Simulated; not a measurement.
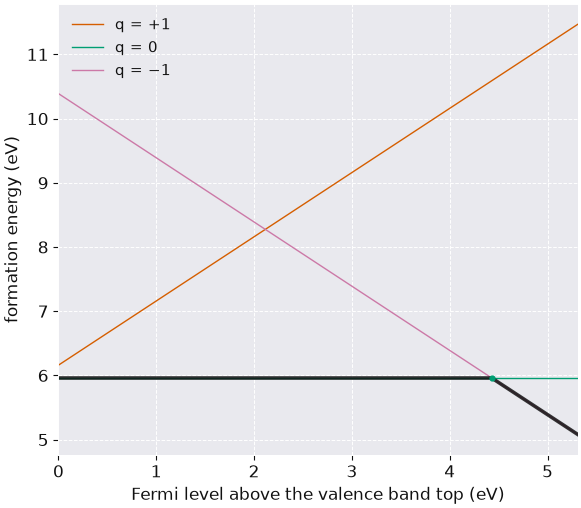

**Figure.** Formation energy of each charge state against the Fermi level for substitution (removed Si, added Sn) in HfSiO₄. The thick line follows the lowest charge state; the axis spans the host's computed gap.

The stable charge changes at 4.43 eV (0/−1) above the valence band top. Of the charges run, the lowest is 0 at the valence band top, 0 at mid-gap and −1 at the conduction band bottom, 5.31 eV higher. With the Fermi level at mid-gap the formation energy is 6.0 eV against the elements' standard states.

Calculation: charge states of a point defect in a periodic supercell, each relaxed, energies over the elements' standard states with the Fermi level at the host's valence band top, point-charge and potential alignment terms added, no band filling term, levels over that top; plane waves with PAW datasets; energies extrapolated to zero smearing. Level: PBE, allowed.

- host atoms in supercell: 48
- wave cutoff: 420 eV
- k mesh: 2×2×2
- occupations: Gaussian
- smearing width: 0.01 eV
- k shift: (0.5, 0.5, 0.5) (mesh steps)
- start displacement: 0 Å
- defect kind: substitution
- removed element: Si
- added element: Sn
- defect place: (0.25, 0.75, 0.5) (fraction of the host cell vector)
- host gap: 5.308 eV
- static dielectric xx yy zz: (12.69, 12.69, 12.48)

Cell as given: a = 5.579 Å, b = 5.579 Å, c = 5.579 Å, α = 106.89°, β = 106.89°, γ = 114.76°; 12 atoms.

Limits of the calculation: a crossing between the sampled k points may be missed; charged cell in a neutralising background; coarse k mesh; fractional moment from partly filled bands; narrow smearing for a metal; potential alignment in doubt; small supercell; symmetry that the supercell leaves at the site kept.

Wall-clock times with 48 atoms in the input: PBE single point, 13 s on 4 threads of Intel Xeon Platinum 8259CL (Skylake/Cascade Lake); PBE relaxation (3 runs), 81 s to 2.3 min each on 4 threads of Intel Xeon 6975P-C (Granite Rapids). Launch command: `dft run input.yaml --threads 4 --pin off --max-ram 10240MiB --backend cpu --events-out ev --progress --plain --runs-dir out`. Each time covers all that its run computed. The machines were shared, and the program was a development build.
